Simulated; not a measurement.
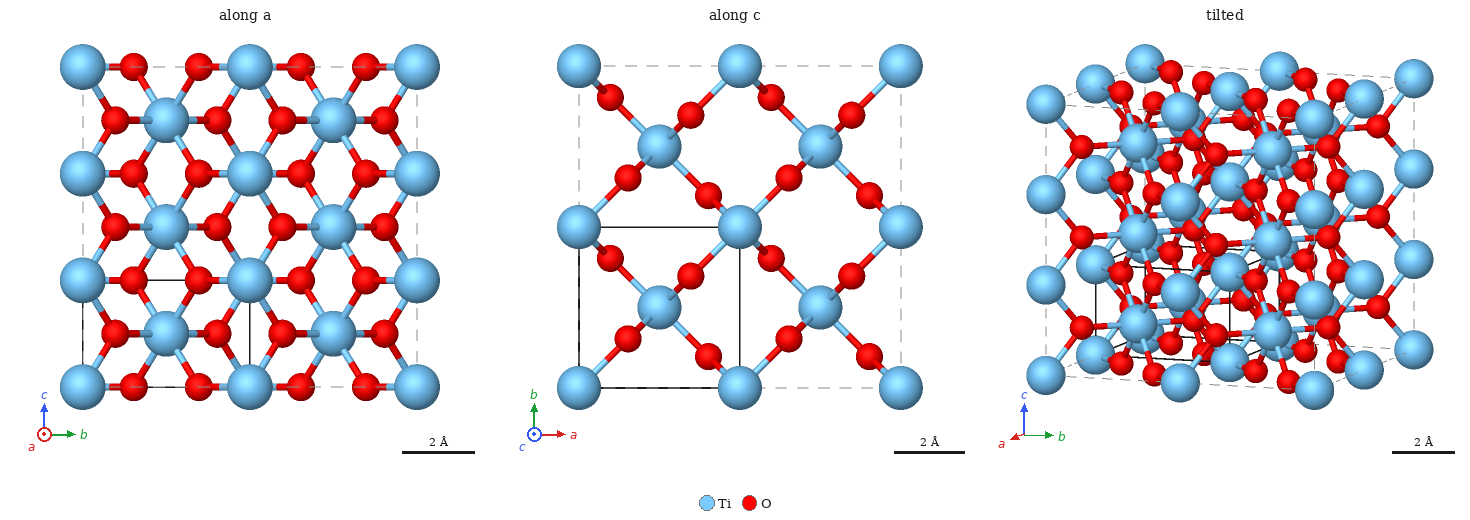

An orthographic ball-and-stick view of the structure, along the a axis, along the c axis and slightly off an axis. One conventional unit cell is drawn solid; the view covers 2×2×3 cells. Cell: a = 4.643 Å, b = 4.643 Å, c = 2.964 Å, α = 90.00°, β = 90.00°, γ = 90.00°.

What can be read from this drawing?

The structure is one of TiO2. Space group P4_2/mnm (No. 136), lattice primitive tetragonal. The prototype is rutile. One cell contains 2 Ti, 4 O, 6 atoms in all. Ti bonds to six O in a distorted octahedral arrangement at about 2.0 Å. O is coordinated by three Ti at about 2.0 Å. Some metal-metal contacts may not be counted. The bonds build a three-dimensional framework.

The cell started as a structure listed in the Materials Project, with elements exchanged, so it need not be a known form of the compound. The geometry comes from a coarse first relaxation with DFT PBE, scalar-relativistic, plane waves, PAW.

Time and hardware: the PBE cell relaxation behind this (6 atoms in its input) needed 31 s of wall time on one thread of AMD EPYC 7R13 (Zen 3), with a peak memory of 0.45 GiB. The host was shared, and the program was a development build.
